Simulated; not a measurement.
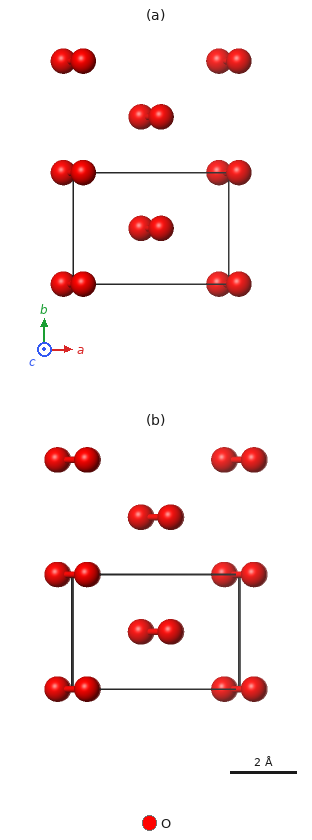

The structure of a crystal of O (set up in C2/m) (coarse preliminary run) before (top) and after (bottom) a relaxation, at one scale.

A ball-and-stick model of the conventional cell (2 times the calculation's cell), repeated 1 × 2 × 1 with one cell outlined, seen along the c axis. Lengths and directions refer to the drawn axes.

These are results of DFT PBE+D3(BJ), scalar-relativistic, plane waves, PAW, not measurements. (plane-wave cutoff 420 eV; k-point mesh 8 × 8 × 6; occupations gaussian; smearing width 0.1 eV; collinear spin; cell and atoms relaxed; force threshold 0.05 eV/Å; at most 80 steps)

Q: What changed between the two?

A: The largest moves relative to the cell, 0.16 Å, are those of O atoms. Cell: a 5.403 → 5.740 Å (+6.2 %), b 3.429 → 3.524 Å (+2.8 %), c 4.232 → 4.261 Å (+0.7 %), β 117.7° → 117.2°. Volume +10.4 %. Some distances before and after: O–O 1.150 → 1.218 Å. The space group stays C2/m (No. 12). Over 9 accepted moves (12 points after the start) the energy falls by 104 meV per atom. Largest force component: 6 eV/Å at the start, 0.011 eV/Å at the end. Pressure: 11.41 GPa at the start and 0.26 GPa at the end. The line search rejected the trial step at point 9 of the run, counted from 0. The SCF was repeated twice at an unchanged geometry on a basis and grid sized afresh for the cell, which shifted the energy by 6.2 meV per atom at most. The run took 39 s on 1 thread of Intel(R) Xeon(R) 6975P-C (Granite Rapids), on a shared host, peak memory 0.41 GiB.
